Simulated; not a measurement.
Mg$_{12}$O$_{13}$: molecular dynamics

- system: Mg$_{12}$O$_{13}$ (slab, 25 atoms in the cell)
- method: DFT PBE, scalar-relativistic, plane waves, PAW, PAW set soft_1, spin-polarised

The structure derives from an entry of the Crystallography Open Database. The run did not end well. One setting was made poor on purpose. The input holds or restrains some coordinates. It belongs to a series of runs on one base structure; here: an input spoilt on purpose.

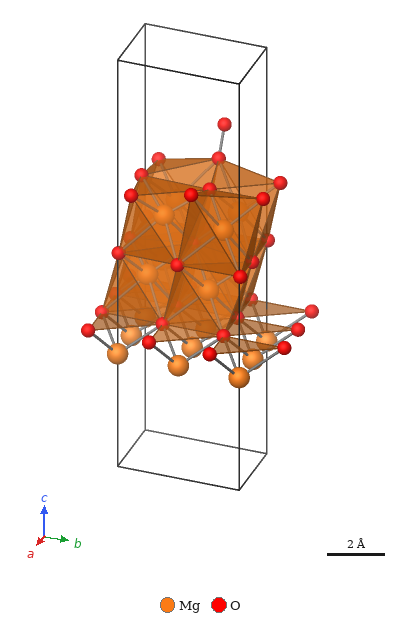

**Figure 1.** The structure as given in the input (polyhedral view of the cell of the calculation, with the vacuum cut short, seen slightly off an axis; polyhedra are completed across the faces of the cell). An atom can appear more than once, as a periodic image.

### Outcome

| quantity | value |
| --- | --- |
| outcome | not converged |
| trajectory | 0 steps, 0 fs |
| ensemble | nvt_nose_hoover |
| temperature in the input | 450.0 K |
| time step | 1000.0 fs |
| hardware | 4 threads of AMD EPYC (Zen 3), 24 GiB of memory available, shared host |
| wall time | 2.6 min (CPU time 9.9 min) |
| peak memory | 2.1 GiB |

The run did not converge: “refused after 45 iterations: one_centre_occupation = 2.01e0 (threshold 2.00e0); read on the Mg atom at site 4 (counted from 0), in its partial waves of l = 2. The loop had accepted its state. The figure is how many electrons the atom's PAW partial-wave expansion lays in one spin orbital inside its sphere …” Its last values aren't those of a finished run. A deliberately poor setting: bad input.

### Input
```yaml
crystal:
  lattice:
    - [5.614428, 0.0, 0.0]
    - [2.807214, 4.862237, 0.0]
    - [0.0, 0.0, 18.730201]
  atoms:
    - { symbol: Mg, position: [0.0, 0.0, 0.0533897] }
    - { symbol: O, position: [0.3333333, 0.8333333, 0.1145765] }
    - { symbol: Mg, position: [0.0, 0.5, 0.0533897] }
    - { symbol: O, position: [0.3333333, 0.3333333, 0.1145765] }
    - { symbol: Mg, position: [0.5, 0.0, 0.0533897] }
    - { symbol: O, position: [0.8333333, 0.8333333, 0.1145765] }
    - { symbol: Mg, position: [0.5, 0.5, 0.0533897] }
    - { symbol: O, position: [0.8333333, 0.3333333, 0.1145765] }
    - { symbol: Mg, position: [0.6685839, 0.67280311, 0.18425864] }
    - { symbol: O, position: [0.00580487, 0.49392878, 0.24897725] }
    - { symbol: Mg, position: [0.66880263, 0.17206039, 0.19198113] }
    - { symbol: O, position: [-0.01027048, 0.00704049, 0.24869491] }
    - { symbol: Mg, position: [0.18614544, 0.66076094, 0.18794976] }
    - { symbol: O, position: [0.48991845, 0.51025773, 0.25593284] }
    - { symbol: Mg, position: [0.15662076, 0.17950662, 0.18419554] }
    - { symbol: O, position: [0.49943036, -0.00651333, 0.24220438] }
    - { symbol: Mg, position: [0.33703329, 0.33278202, 0.32061076] }
    - { symbol: O, position: [0.70035661, 0.12885511, 0.38495342] }
    - { symbol: Mg, position: [0.36460782, 0.85015641, 0.32261802] }
    - { symbol: O, position: [0.67301508, 0.68335058, 0.38070248] }
    - { symbol: Mg, position: [0.83978054, 0.34564018, 0.3271949] }
    - { symbol: O, position: [0.17698673, 0.15188766, 0.37999549] }
    - { symbol: Mg, position: [0.83827429, 0.83218244, 0.32042763] }
    - { symbol: O, position: [0.19783674, 0.65006546, 0.40575295] }
    - { symbol: O, position: [0.12994416, 0.68284563, 0.46870305], spin: 1.0 }
magnetization:
  spin_polarized: true
basis:
  ecutwfc: 420.0
kpoints:
  mp_grid: { grid: [2, 2, 1] }
hamiltonian:
  xc: pbe
  pseudopotentials: { kind: paw, paw: { folder: soft_1 } }
scf:
  occupations: { method: fermi_dirac, width: 0.02 }
  lower_state_search: "off"
  max_iter: 67
md:
  timestep: 1000.0
  n_steps: 25
  ensemble: nvt_nose_hoover
  temperature: 450.0
  initial_velocities: maxwell_boltzmann
  seed: 247989
  nose_hoover: { tau: 200.0, chain_length: 1 }
  constraints: [{ sites: [0, 1, 2, 3, 4, 5, 6, 7] }]
```

Launched with:
```bash
dft run input.yaml --threads 4 --pin off --max-ram 10240MiB --backend cpu --events-out ev --progress --plain --runs-dir out
```

### Log
```
Warning: md: disabling space-group detection — thermal motion breaks the input geometry's symmetry, so no spatial operation reduces the k-mesh or symmetrises the density; time reversal is kept, so that k and −k are solved as one point where they differ and the mesh holds both, and exact exchange and, on two spinor components, a DFT+U term hold to it where the run has them: on two components no moment then forms, and a state that bears one, which a typed moment (crystal.atoms[].spin; refused beside efield: under a hybrid functional) reaches, can lie lower, under hf by electronvolts; crystal.symmetry.detect: false (a key that needs symmetry detection or time reversal refuses this as the deck is read) with time_reversal: false beside it drops time reversal too
Engine: dft, x86_64-unknown-linux-gnu
Pseudopotentials: kind: paw
Pseudopotential: Mg, paw, valence charge 10, recommended cutoff 420 eV (normal), [file]
Pseudopotential: O, paw, valence charge 6, recommended cutoff 420 eV (normal), [file]
Functional definition: PBE
  parameter kappa = 0.804
  parameter beta = 0.06672455060314922
  exchange = pbe_x(kappa = kappa, mu = beta*pi^2/3)
  correlation = pbe_c(beta = beta)
Crystal: 25 atoms, lattice volume = 511.310 Å³
Basis set: ecut = 420 eV, 10023 PW (Γ), exchange–correlation on 80×80×256 points (8 copies of the dense FFT grid, shifted against one another)
Bands: 125, of which v1, the nominal top of the filled ones, is band 99 counted from 1 (98 counted from 0)
Symmetry: 1 space group operations
k-points: 4
Non-local potential: Mg, projectors of the file, l = 0: 3, l = 1: 2, l = 2: 1
Non-local potential: O, projectors of the file, l = 0: 2, l = 1: 2, l = 2: 1
PAW form: soft (Blöchl's): semilocal exchange-correlation on the pseudo side does not see the compensation charge
PAW one-centre angular grid: Mg, 110 points (default); XC on 64 Gauss nodes
PAW one-centre angular grid: O, 110 points (default); XC on 64 Gauss nodes
Initial density: superposition of atomic densities (neutral atoms: chi_scale 0, normalization atom)
Starting moments: Σ|m| = 1 μB on 1 of 25 sites
Initial wavefunctions: pseudopotential atomic-orbital guess
Functional: x = pbe(κ = 0.804, μ = 0.2195149727645171), c = pbe(β = 0.06672455060314922)
SCF iter   1: F=—  HF=-30499.793473 eV  |F-HF|=—  |Δ(HF+E_count)|=         —  Δρ=6.34e-2 (↑6.22e-2 ↓6.34e-2)  dr2=1.98e2  dr2_m=3.33e-1  M=0.500 μB ∫|m|=0.540 μB  β_m=0.30  ethr=3.10e-3  ⟨swp⟩=9.2  Hψ=4892  notcnv=0  defer=107
preconditioner: auto → LDOS  [metal: Δε(μ)=0.023 eV  Ē_g=13.420 eV  σ=0.020 eV  W_gap=0.27  n_scr=96 (ndim 8)  ℏωp=14.7 eV  f_vac=0.480  D(μ)=13.51/eV (n_scr^D=78)]
spin=Collinear: LDOS preconditioning applied to the charge; magnetization (m = ρ↑ − ρ↓) channel mixes plain (no charge-response kernel on spin).
SCF iter   2: F=—  HF=-30475.951680 eV  |F-HF|=—  |Δ(HF+E_count)|=    2.38e1  Δρ=2.95e-2 (↑2.95e-2 ↓2.81e-2)  dr2=4.41e1  dr2_m=1.07e0  M=1.984 μB ∫|m|=2.011 μB  β_m=1.00  ethr=3.10e-3  ⟨swp⟩=3.1  Hψ=1874  notcnv=0  defer=160
SCF iter   3: F=—  HF=-30477.318193 eV  |F-HF|=—  |Δ(HF+E_count)|=    1.37e0  Δρ=6.35e-2 (↑3.83e-2 ↓6.35e-2)  dr2=9.05e1  dr2_m=2.16e0  M=0.365 μB ∫|m|=0.742 μB  β_m=0.30  ethr=3.10e-3  ⟨swp⟩=4.0  Hψ=1750  notcnv=0  defer=137
SCF iter   4: F=—  HF=-30472.944568 eV  |F-HF|=—  |Δ(HF+E_count)|=    4.37e0  Δρ=2.39e-2 (↑2.09e-2 ↓2.39e-2)  dr2=1.11e1  dr2_m=8.86e-2  M=1.120 μB ∫|m|=1.220 μB  β_m=0.30  ethr=3.10e-3  ⟨swp⟩=3.2  Hψ=1506  notcnv=0  defer=124
SCF iter   5: F=—  HF=-30472.810037 eV  |F-HF|=—  |Δ(HF+E_count)|=   1.35e-1  Δρ=2.51e-2 (↑2.51e-2 ↓1.50e-2)  dr2=5.18e1  dr2_m=1.84e-1  M=0.682 μB ∫|m|=1.262 μB  β_m=0.30  ethr=3.10e-3  ⟨swp⟩=3.0  Hψ=1593  notcnv=0  defer=138
SCF iter   6: F=—  HF=-30473.269811 eV  |F-HF|=—  |Δ(HF+E_count)|=   4.60e-1  Δρ=3.00e-2 (↑3.00e-2 ↓2.32e-2)  dr2=2.19e1  dr2_m=1.86e-1  M=0.500 μB ∫|m|=0.707 μB  β_m=0.30  ethr=3.10e-3  ⟨swp⟩=2.9  Hψ=1495  notcnv=0  defer=128
SCF iter   7: F=—  HF=-30471.847524 eV  |F-HF|=—  |Δ(HF+E_count)|=    1.42e0  Δρ=1.42e-2 (↑6.93e-3 ↓1.42e-2)  dr2=1.74e0  dr2_m=2.81e-1  M=1.765 μB ∫|m|=1.824 μB  β_m=1.00  ethr=3.10e-3  ⟨swp⟩=2.4  Hψ=1155  notcnv=0  defer=150
SCF iter   8: F=—  HF=-30471.955880 eV  |F-HF|=—  |Δ(HF+E_count)|=   1.08e-1  Δρ=7.44e-3 (↑7.40e-3 ↓7.44e-3)  dr2=1.37e0  dr2_m=1.26e-1  M=2.313 μB ∫|m|=2.404 μB  β_m=1.00  ethr=8.81e-4  ⟨swp⟩=2.0  Hψ=1223  notcnv=0  defer=150
SCF iter   9: F=—  HF=-30472.045619 eV  |F-HF|=—  |Δ(HF+E_count)|=   8.97e-2  Δρ=6.53e-3 (↑6.53e-3 ↓5.55e-3)  dr2=3.28e-1  dr2_m=9.76e-2  M=2.793 μB ∫|m|=2.848 μB  β_m=1.00  ethr=6.90e-4  ⟨swp⟩=2.5  Hψ=1105  notcnv=0  defer=150
SCF iter  10: F=—  HF=-30472.116280 eV  |F-HF|=—  |Δ(HF+E_count)|=   7.07e-2  Δρ=4.48e-3 (↑3.98e-3 ↓4.48e-3)  dr2=2.33e-1  dr2_m=3.79e-2  M=3.017 μB ∫|m|=3.077 μB  β_m=0.30  ethr=1.66e-4  ⟨swp⟩=2.1  Hψ=1451  notcnv=0  defer=150
Mixer restart at iter 10: flushing history
spin-set hold released at iteration 10 (site moments contracting): the magnetisation degrees of freedom join the quasi-Newton model from the next iteration; the mixer history was flushed
SCF iter  11: F=—  HF=-30472.171869 eV  |F-HF|=—  |Δ(HF+E_count)|=   5.56e-2  Δρ=4.63e-3 (↑3.89e-3 ↓4.63e-3)  dr2=1.36e-1  dr2_m=6.57e-2  M=3.193 μB ∫|m|=3.256 μB  β_m=0.61  ethr=1.18e-4  ⟨swp⟩=2.2  Hψ=982  notcnv=0  defer=150
SCF iter  12: F=—  HF=-30472.299491 eV  |F-HF|=—  |Δ(HF+E_count)|=   1.28e-1  Δρ=3.94e-3 (↑2.80e-3 ↓3.94e-3)  dr2=5.95e-2  dr2_m=5.01e-2  M=3.498 μB ∫|m|=3.591 μB  β_m=0.82  ethr=6.89e-5  ⟨swp⟩=3.1  Hψ=1296  notcnv=0  defer=150
SCF iter  13: F=—  HF=-30472.320022 eV  |F-HF|=—  |Δ(HF+E_count)|=   2.05e-2  Δρ=1.56e-3 (↑1.56e-3 ↓9.11e-4)  dr2=4.38e-2  dr2_m=4.68e-3  M=3.500 μB ∫|m|=3.645 μB  β_m=0.81  ethr=3.00e-5  ⟨swp⟩=3.0  Hψ=1663  notcnv=0  defer=150
SCF iter  14: F=—  HF=-30472.320396 eV  |F-HF|=—  |Δ(HF+E_count)|=   3.74e-4  Δρ=1.05e-3 (↑6.68e-4 ↓1.05e-3)  dr2=3.04e-2  dr2_m=1.37e-3  M=3.497 μB ∫|m|=3.635 μB  β_m=0.73  ethr=2.21e-5  ⟨swp⟩=2.9  Hψ=1317  notcnv=0  defer=150
SCF iter  15: F=—  HF=-30472.318374 eV  |F-HF|=—  |Δ(HF+E_count)|=   2.02e-3  Δρ=4.44e-4 (↑2.21e-4 ↓4.44e-4)  dr2=1.49e-2  dr2_m=1.48e-4  M=3.491 μB ∫|m|=3.624 μB  β_m=0.79  ethr=1.53e-5  ⟨swp⟩=2.4  Hψ=1310  notcnv=0  defer=150
SCF iter  16: F=—  HF=-30472.317598 eV  |F-HF|=—  |Δ(HF+E_count)|=   7.76e-4  Δρ=7.32e-4 (↑2.50e-4 ↓7.32e-4)  dr2=1.01e-2  dr2_m=6.93e-4  M=3.445 μB ∫|m|=3.579 μB  β_m=0.73  ethr=7.50e-6  ⟨swp⟩=2.5  Hψ=1210  notcnv=0  defer=150
SCF iter  17: F=—  HF=-30472.317237 eV  |F-HF|=—  |Δ(HF+E_count)|=   3.61e-4  Δρ=1.10e-4 (↑1.10e-4 ↓9.80e-5)  dr2=1.71e-4  dr2_m=2.80e-5  M=3.469 μB ∫|m|=3.602 μB  β_m=0.79  ethr=5.11e-6  ⟨swp⟩=1.5  Hψ=983  notcnv=0  defer=150
SCF iter  18: F=—  HF=-30472.317264 eV  |F-HF|=—  |Δ(HF+E_count)|=   2.67e-5  Δρ=5.70e-5 (↑5.70e-5 ↓4.22e-5)  dr2=9.11e-5  dr2_m=7.05e-6  M=3.470 μB ∫|m|=3.603 μB  β_m=0.81  ethr=8.64e-8  ⟨swp⟩=2.2  Hψ=1221  notcnv=0  defer=150
SCF iter  19: F=—  HF=-30472.317586 eV  |F-HF|=—  |Δ(HF+E_count)|=   3.22e-4  Δρ=2.16e-5 (↑2.16e-5 ↓2.14e-5)  dr2=5.59e-5  dr2_m=4.32e-7  M=3.470 μB ∫|m|=3.603 μB  β_m=0.79  ethr=4.60e-8  ⟨swp⟩=2.0  Hψ=1230  notcnv=0  defer=150
SCF iter  20: F=—  HF=-30472.317586 eV  |F-HF|=—  |Δ(HF+E_count)|=   2.39e-7  Δρ=4.13e-5 (↑7.37e-6 ↓4.13e-5)  dr2=4.11e-5  dr2_m=2.14e-6  M=3.468 μB ∫|m|=3.600 μB  β_m=0.83  ethr=2.82e-8  ⟨swp⟩=1.8  Hψ=897  notcnv=0  defer=150
SCF iter  21: F=—  HF=-30472.317586 eV  |F-HF|=—  |Δ(HF+E_count)|=   8.20e-7  Δρ=2.38e-5 (↑5.25e-6 ↓2.38e-5)  dr2=1.56e-5  dr2_m=7.48e-7  M=3.468 μB ∫|m|=3.601 μB  β_m=0.81  ethr=2.08e-8  ⟨swp⟩=1.0  Hψ=850  notcnv=0  defer=150
SCF iter  22: F=—  HF=-30472.317585 eV  |F-HF|=—  |Δ(HF+E_count)|=   2.86e-7  Δρ=9.43e-6 (↑2.48e-6 ↓9.43e-6)  dr2=1.99e-6  dr2_m=1.15e-7  M=3.469 μB ∫|m|=3.602 μB  β_m=0.79  ethr=7.89e-9  ⟨swp⟩=1.1  Hψ=885  notcnv=0  defer=150
SCF iter  23: F=-30472.317585 eV  HF=-30472.317585 eV  |F-HF|=5.10e-8  |Δ(HF+E_count)|=   2.25e-8  Δρ=2.84e-6 (↑1.19e-6 ↓2.84e-6)  dr2=7.37e-8  dr2_m=9.60e-9  M=3.469 μB ∫|m|=3.602 μB  ethr=5.05e-11  ⟨swp⟩=3.1  Hψ=3363  notcnv=0
SCF 1 converged in 23 iterations: F = -30472.317585 eV  dr2 = 7.37e-8
  greatest PAW one-centre occupation: 1.000 electrons in one spin orbital (limit 2), on the Mg atom at site 18 (counted from 0), in its partial waves of l = 1
md step     0: t =     0.00 fs  T =   450.0 K  F+E_penalty+E_count = -30472.31758528 eV  E_kin = 0.988839 eV  conserved = -30471.32874629 eV  (23 SCF iters)
Initial density: handed on by an earlier stage of this run
Starting moments: Σ|m| = 1 μB on 1 of 25 sites; this step starts from the density that it was given
Initial wavefunctions: those handed on with the density
SCF iter   1: F=—  HF=-25400.028822 eV  |F-HF|=—  |Δ(HF+E_count)|=         —  Δρ=1.03e-1 (↑1.03e-1 ↓1.02e-1)  dr2=2.69e2  dr2_m=3.38e0  M=0.778 μB ∫|m|=1.059 μB  β_m=0.30  ethr=3.10e-3  ⟨swp⟩=11.2  Hψ=6617  notcnv=0  defer=31
preconditioner: auto → none  [metal: Δε(μ)=0.004 eV  Ē_g=11.725 eV  σ=0.020 eV  W_gap=0.05  n_scr=96 (ndim 8)  ℏωp=15.9 eV  f_vac=0.257  D(μ)=17.32/eV (n_scr^D=134)]
[...]
preconditioner: auto → Resta (q_TF=auto, 2.329 Å⁻¹)  ε∞=3.1  [insulator: Δε(μ)=0.114 eV  Ē_g=10.284 eV  σ=0.020 eV  W_gap=0.89  n_scr=96 (ndim 8)  ℏωp=14.9 eV  f_vac=0.285  D(μ)=1.64/eV (n_scr^D=4)  ε∞_Penn≈3.1  vacuum switching on, ρ_ref=7.7e-3 e/Å³]
spin=Collinear: Resta preconditioning applied to the charge; magnetization (m = ρ↑ − ρ↓) channel mixes plain (no charge-response kernel on spin).
Mixer restart at iter 38: flushing history
[...]
SCF iter  42: F=—  HF=-25351.727461 eV  |F-HF|=—  |Δ(HF+E_count)|=   1.53e-5  Δρ=7.17e-5 (↑3.96e-5 ↓7.17e-5)  dr2=1.66e-4  dr2_m=3.59e-6  M=2.725 μB ∫|m|=7.000 μB  ethr=4.02e-7  ⟨swp⟩=1.1  Hψ=2075  notcnv=0
SCF iter  43: F=—  HF=-25351.727457 eV  |F-HF|=—  |Δ(HF+E_count)|=   4.05e-6  Δρ=7.57e-6 (↑4.43e-6 ↓7.57e-6)  dr2=1.82e-6  dr2_m=7.01e-8  M=2.718 μB ∫|m|=6.998 μB  ethr=8.41e-8  ⟨swp⟩=1.1  Hψ=2033  notcnv=0
SCF iter  44: F=-25351.727457 eV  HF=-25351.727457 eV  |F-HF|=8.18e-9  |Δ(HF+E_count)|=   6.12e-8  Δρ=1.11e-6 (↑8.41e-7 ↓1.11e-6)  dr2=1.12e-8  dr2_m=3.15e-9  M=2.716 μB ∫|m|=6.998 μB  ethr=5.05e-11  ⟨swp⟩=4.5  Hψ=4676  notcnv=0
SCF iter  45: F=-25351.727457 eV  HF=-25351.727457 eV  |F-HF|=8.17e-9  |Δ(HF+E_count)|=  3.64e-12  Δρ=1.11e-6 (↑8.40e-7 ↓1.11e-6)  dr2=1.12e-8  dr2_m=3.14e-9  M=2.716 μB ∫|m|=6.998 μB  ethr=5.65e-12  ⟨swp⟩=2.9  Hψ=4837  notcnv=0
Step failed. What follows is not a result of the run: it is the report of the last solve that finished, which converged after 23 SCF iterations.
Magnetization: 3.4695 μB (100.7347 up, 97.2653 down)
Absolute magnetization: 3.6004 μB (∫|ρ↑−ρ↓|, with the PAW one-centre terms)
Spin contamination: 0.0259 ħ² per cell (⟨S²⟩ above its minimum at these occupations)
Per-site moments (μB) at R_I (Å): [(0.00015472055286325383, 0.8188126150946591), (0.00032042851230470266, 0.818812615094659), (0.00013054548039470235, 0.818812615094659), (0.00012245155165914828, 0.8188126150946591), (0.00013762454239809428, 0.8188126150946591), (0.0005578911509699372, 0.818812615094659), (7.07977945999651e-5, 0.818812615094659), (0.0002511147215556233, 0.8188126150946591), (-6.714053222204317e-5, 0.7839267191536807), (0.0005146877621605844, 0.8052504074124532), (-4.079768849236649e-5, 0.7787373676837144), (3.438706181550879e-5, 0.7787373676837144), (-0.00013725927467357564, 0.8044304575627125), (-0.0007940766263874733, 0.8044304575627125), (-6.017155475401828e-5, 0.8052504074124532), (-0.00044697894566293896, 0.7839267191536807), (0.00039624683075527555, 0.8238335454031954), (0.5509411610928328, 0.7766483666895867), (0.0017009170571723603, 0.7549872944659429), (0.42927745158309705, 0.764768063338213), (0.005780624948751167, 0.7919786701763801), (0.4248292377272387, 0.7549872944659429), (0.0018176594299102835, 0.7766483666895867), (0.43507734734474024, 0.5050753449805426), (0.6098926480214926, 0.5050753449805426)]
Free energy (F): -30472.317585 eV
Harris-Foulkes:  -30472.317585 eV  (|F-HF|=5.10e-8)
Internal energy: -30472.311439 eV  (E = F + TS)
E sigma→0 (E₀):  -30472.314512 eV
Entropy (-TS):   -0.006147 eV (-0.246 meV/atom)
Fermi energy:    0.892542 eV
--- Per-component energies (eV) ---
  E_band       = -5294.196800
  E_kinetic    = 3090.124960
  E_local      = -156058.290751  (includes V_loc(G=0)·N_el)
  E_nonlocal   = 3022.978865
  E_hartree    = 73669.793041
  E_xc         = -1272.902690
  E_vxc        = -1629.984411  (∫ρ·V_xc dr)
  E_paw        = -5715.849359  (= ΣΔE_a)
  E_vpaw       = -1058.631261  (= ΣTr[D̂ρ^β])
  E_aug_tail   = 0.008316  (compensation charges beyond the density's cutoff)
  E_ewald      = 52791.826179
  E_smearing   = -0.006147  (= −TS)
  E_closure    = 0.000000  (closes the sum)
  Σ components = -30472.317585   (vs F -30472.317585, Δ=0.00e0)
--- Forces (eV/Å), atoms counted from 1 ---
  atom   1  Mg    -0.12858763    -0.07476031    -0.75938089
  atom   2  O     -0.03177643    -0.12866553     0.56944889
  atom   3  Mg     0.08417524     0.11546036    -0.92936639
  atom   4  O      0.22849817     0.20591441     0.73609861
  atom   5  Mg     0.11072232     0.04178445    -0.77588106
  atom   6  O      0.22405351    -0.04281810     0.41406208
  atom   7  Mg    -0.04343603    -0.06378178    -0.90889934
  atom   8  O     -0.19853105     0.22239485     0.88365086
  atom   9  Mg     0.07872146    -0.38877417     0.36510587
  atom  10  O      0.33555551     0.80527765     0.17897602
  atom  11  Mg    -0.36027825    -0.09305261    -0.80502534
  atom  12  O      0.91148085    -0.80132931     0.24600101
  atom  13  Mg    -1.05754258     0.87275560     0.08351421
  atom  14  O      0.36343977    -0.19788078    -0.39382316
  atom  15  Mg     0.11065633    -0.91582346     0.56113332
  atom  16  O      0.23298612     0.81797757     0.89375252
  atom  17  Mg     0.41865341    -1.16915542     0.98162843
  atom  18  O     -0.43207261     1.45234099    -0.65467914
  atom  19  Mg    -1.49057382    -0.51995311    -1.02415638
  atom  20  O      0.46048328    -0.65810664     0.44319139
  atom  21  Mg    -0.83677627    -1.00492870     0.31234050
  atom  22  O      0.48633106     1.29098897     0.28998982
  atom  23  Mg     0.47410686     0.33192226    -0.68004929
  atom  24  O     -0.02486934    -0.04301739     0.04381666
  atom  25  O      0.08464559    -0.05481490    -0.07175547
  max |Σ_I F_I| component: 3.06e-4 eV/Å
End of that report.
Error: refused after 45 iterations: one_centre_occupation = 2.01e0 (threshold 2.00e0); read on the Mg atom at site 4 (counted from 0), in its partial waves of l = 2. The loop had accepted its state. The figure is how many electrons the atom's PAW partial-wave expansion lays in one spin orbital inside its sphere. Of a state that the partial waves describe, at an atom whose sphere does not reach far into another's, it is at most what a level can hold: about one, and more with the corrected tetrahedra; the threshold leaves room over one. Most likely the run has filled a ghost state, a level that the dataset's projectors bind and the atom lacks (a dataset that is sound under one functional can have one under another), or spheres, of atoms or of an atom and its images, overlap so deeply that the expansion counts electrons twice. The SCF's residuals do not see that, and the energy, the forces and the levels can be wrong by many eV: no result is given. To try: another dataset for the element (`hamiltonian.pseudopotentials`: `source: dft` if the run read another table, another `kind`, or another file under `paw`); where atoms stand so close that spheres overlap deeply, one of a smaller sphere or a norm-conserving one, and a check of the cell and the positions; where they do not, in a run that starts from atoms and not from what this one saved, a damped mixing, which may end on a state that leaves the ghost empty: `scf.mixing.preconditioner: none` with `scf.mixing.beta` at its default or smaller; at another step of the mixing, smaller or larger, or under a restart policy an SCF can converge to a state of higher free energy: the input reference at `scf.mixing.restart` says how to compare two converged runs, both of this deck on this dataset (the refused run is not one); this check reads filled levels alone, so hold a damped run's empty levels and gap against another dataset's. If no spheres overlap deeply and the dataset is of this program's library, report it, with the deck
```
